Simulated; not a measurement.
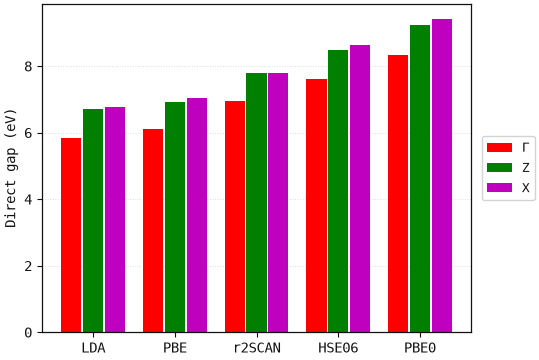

Direct gap at each named k point, by several methods on one cell of AlOCl, space group Pmmn (No. 59), 6 atoms in the cell, relaxed with r2SCAN+rVV10; a = 3.14 Å, b = 3.61 Å, c = 7.78 Å, α = 90.00°, β = 90.00°, γ = 90.00°. All runs are without spin-orbit coupling and carry no moments. The names follow the standardised cell of this lattice; in reduced coordinates of the cell that was run, Z is (0, 0, 0.5) and X is (0.5, 0, 0). The cell is at 4 GPa in PBE. The smallest gap is indirect or lies off these points.

Q: Does PBE0 open these direct gaps by one amount over PBE?

A: The shifts are +2.24 eV at Γ, +2.30 eV at Z and +2.37 eV at X, and at points that aren't plotted +2.26 eV (Y), +2.31 eV (T), +2.39 eV (U), +2.35 eV (S) and +2.49 eV (R): over the named points that both runs hold, a spread of 0.25 eV on a mean of 2.34 eV, so one shift describes them only roughly.

Q: How do the methods rank at Γ?

A: From low to high: LDA 5.83, PBE 6.11, r2SCAN 6.96, HSE06 7.61, PBE0 8.35 eV.

| method | program | Γ (eV) | Z (eV) | X (eV) |
| --- | --- | --- | --- | --- |
| LDA | unnamed code | 5.83 | 6.71 | 6.77 |
| PBE | unnamed code | 6.11 | 6.93 | 7.04 |
| r2SCAN | unnamed code | 6.96 | 7.80 | 7.80 |
| HSE06 | unnamed code | 7.61 | 8.48 | 8.64 |
| PBE0 | unnamed code | 8.35 | 9.23 | 9.41 |

Settings. LDA: built-in PAW set, 8×8×4 k mesh, 420 eV cutoff, fixed occupations. PBE: built-in PAW set, 8×8×4 k mesh, 420 eV cutoff, Fermi-Dirac smearing of 0.02 eV. r2SCAN: built-in PAW set, 8×8×4 k mesh, 500 eV cutoff, fixed occupations. HSE06: built-in PAW set, 6×4×2 k mesh, 420 eV cutoff, fixed occupations. PBE0: built-in PAW set, 6×4×2 k mesh, 420 eV cutoff, fixed occupations.

These are five of the 6 methods that were run on this cell. LDA, r2SCAN, HSE06 and PBE0: the PAW data sets were made with another functional. LDA, GGA and most meta-GGA functionals understate gaps. HSE06 and PBE0: the k mesh is coarse, so the values aren't converged, least of all with exact exchange. Over all k points computed the smallest gap is 5.56 eV in LDA, 5.86 eV in PBE, 6.70 eV in r2SCAN, 7.41 eV in HSE06 and 8.16 eV in PBE0, from the valence top at (0.422, 0, −0.5) in reduced coordinates to the conduction bottom at Γ. The names follow the standardised cell of this lattice; in reduced coordinates of the cell that was run, Y is (0, 0.5, 0), T is (0, 0.5, 0.5), U is (0.5, 0, 0.5), S is (0.5, 0.5, 0) and R is (0.5, 0.5, 0.5).

Wall-clock times with 6 atoms in the input: LDA single point, 3.8 s on 2 threads; PBE single point, 5.1 s on 4 threads; r2SCAN single point, 12 s on 4 threads; PBE0 single point, 34 s on one NVIDIA H100 GPU, with 2 threads; HSE06 single point, 62 s on 4 threads. They ran on 2 to 4 threads of AMD EPYC 7R13 (Zen 3) or Arm Neoverse N1, plus one NVIDIA H100 GPU for one of the runs. Launch command of the longest: `dft run input.yaml --threads 4 --pin off --max-ram 4608MiB --backend cpu --events-out ev --progress --plain --runs-dir out`. This isn't a like-for-like benchmark. The hosts were shared, so the times are rough. The program was a development build.
